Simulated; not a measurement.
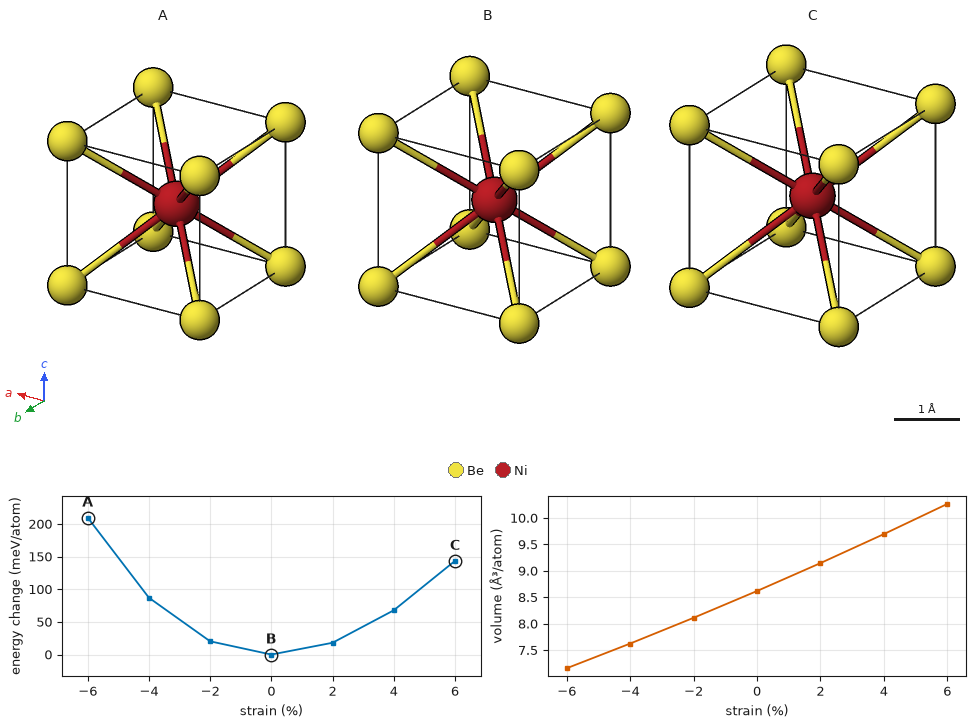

Members of a series of calculations on solid BeNi (set up in Pm-3m), marked on the first curve. The picture is a ball-and-stick view of the cell of the calculation, seen from a free direction.

Theory: DFT PBEsol, scalar-relativistic, plane waves, PAW. (plane-wave cutoff 420 eV; k-point mesh 16 × 16 × 16; occupations gaussian; smearing width 0.1 eV; no spin polarisation)

**Which kind of strain is it, and how does the structure respond?**

Equal strain along all axes, cell held, atoms relaxed. A (strain −6.0 %): energy change 210 meV/atom, volume 7.16 Å³ per atom. B (strain 0.0 %): energy change 0.0 meV/atom, volume 8.62 Å³ per atom. C (strain 6.0 %): energy change 143 meV/atom, volume 10.27 Å³ per atom. The rest compares A with C. The volume changes by +43.4 %, with a = b = c 2.428 → 2.738 Å (+12.8 %). Among the bonded contacts that change: Be–Ni 2.103 → 2.371 Å.

Run times: 7 of the runs behind this (PBEsol single point; inputs of 2 atoms) took 1.1 to 2 s of wall time each (median 1.2 s), on one thread (processor not recorded). The program was a development build.
